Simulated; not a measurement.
The calculation's input:

```
crystal:
  lattice:
    - [2.0223875383, -2.0221672871, 0.0]
    - [2.0223875383, 2.0221672871, 0.0]
    - [0.0, 0.0, 2.8700173037]
  atoms:
    - { symbol: Al, position: [0.0, 0.0, 0.0] }
    - { symbol: Ni, position: [0.5, 0.5, 0.5] }
basis:
  ecutwfc: 500
kpoints:
  mp_grid: { grid: [12, 12, 12] }
hamiltonian:
  xc: r2scan
scf:
  occupations: { method: gaussian, width: 0.15 }
output:
  forces: true
  stress: true
  eigenvalues: true
  write_density: true
  write_potential: true
  elf: true
  volumetric_format: npy
```

Command:

```sh
dft run input.yaml --threads 1 --pin off --max-ram 2560MiB --backend cpu --events-out ev --progress --plain --runs-dir out
```

Below, planes, directions and counts refer to the standardised cell (a = 2.86 Å, b = 2.86 Å, c = 2.87 Å, α = 90.00°, β = 90.00°, γ = 89.99°).

Space group P4/mmm (the run itself found Cmmm); a cell that goes back to a database of computed crystals (as listed there, or changed since), not necessarily the ambient phase; computed without spin polarisation.

Level of theory: DFT r2SCAN, scalar-relativistic, plane waves, PAW.

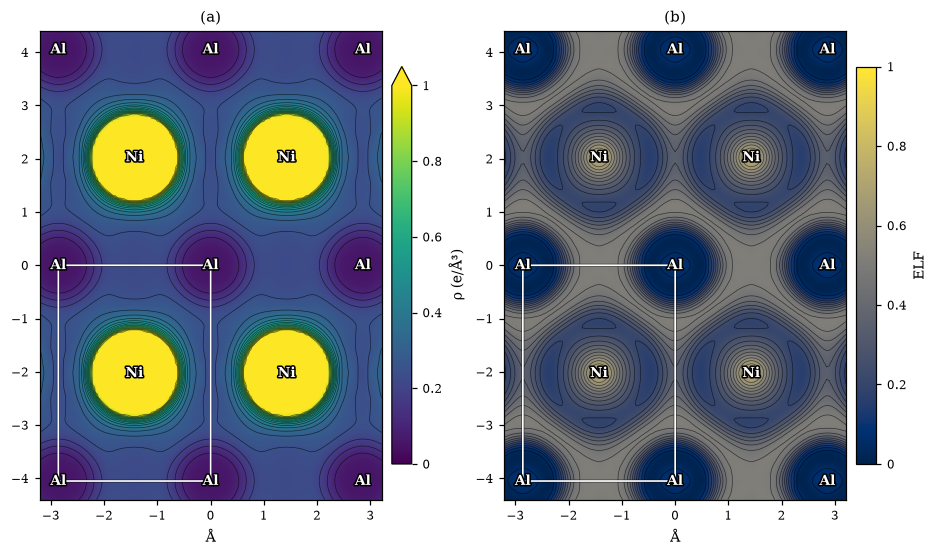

AlNi. (a) valence electron density; (b) electron localisation function on the (011̄) plane of the standardised cell.

In a PAW calculation such maps are meaningful between the atoms, not at the nuclei.

### What does the map show?

- The plane passes through Al and Ni nuclei.
- Al–Ni (2.48 Å): the density is about 0.3 e/Å³ at the midpoint; the ELF is about 0.40 at the midpoint.
- Between the atoms the lowest density in this plane is 0.22 e/Å³.
- The features right at Ni lie inside the PAW spheres, where the map follows smoothed inner orbitals and isn't to be read closely.

### Does the calculation give a band gap?

It is gapless in this calculation (a metal or semimetal).

The r2SCAN single point behind this (2 atoms in its input) took 8.7 s of wall time on one thread of Intel Xeon 6975P-C (Granite Rapids), with a peak memory of 0.51 GiB. The host was shared, so the time is rough. The program was a development build.
